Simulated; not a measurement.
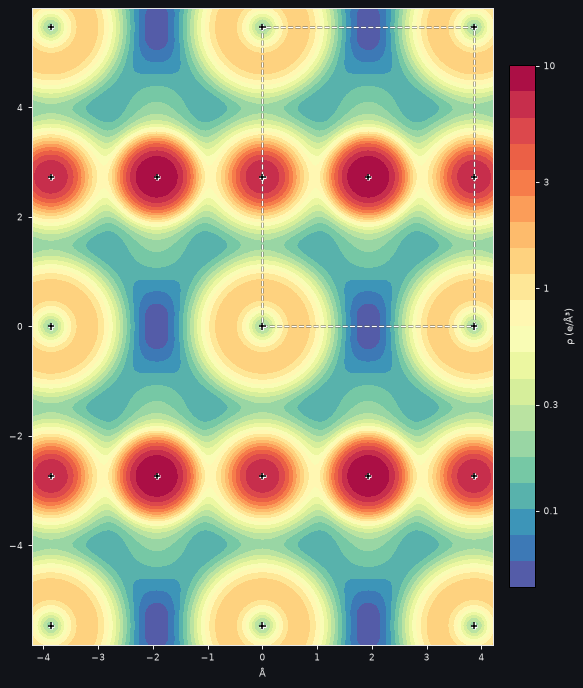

The valence pseudo-density on a plane through atoms (crosses mark nuclei in the plane).

All numbers below come from an electronic-structure code, DFT PBE, scalar-relativistic, plane waves, PAW.

Candidates:
A. TaN, a = 4.40 Å, b = 4.40 Å, c = 4.40 Å, α = 90.00°, β = 90.00°, γ = 90.00°. Space group Fm-3m; computed pressure about 4 GPa in this cell.
B. ZrS, a = 5.23 Å, b = 5.23 Å, c = 5.23 Å, α = 90.00°, β = 90.00°, γ = 90.00°. Space group Fm-3m.
C. BaTiO3, a = 3.86 Å, b = 3.86 Å, c = 3.86 Å, α = 90.00°, β = 90.00°, γ = 90.00°. Space group Pm-3m; a structure from a database of computed crystals, not necessarily the ambient phase; computed pressure about 25 GPa in this cell; computed without spin polarisation.

Q: Which candidate gave the map?

A: Candidate C: BaTiO3 on the (011) plane of the conventional cell, which holds Ba, Ti and O. Ti–O (1.93 Å): the density is about 0.74 e/Å³ at the midpoint. Ba–O (2.73 Å): ρ at the midpoint is about 0.24 e/Å³, with its minimum of 0.21 e/Å³ about 1.5 Å from Ba.

Run times: 3 timed runs behind this (inputs of 2 to 5 atoms) took 14 to 22 s of wall time each, on one thread of Arm Neoverse V1 or Arm Neoverse V2. The hosts were shared with other jobs. The program was a development build.
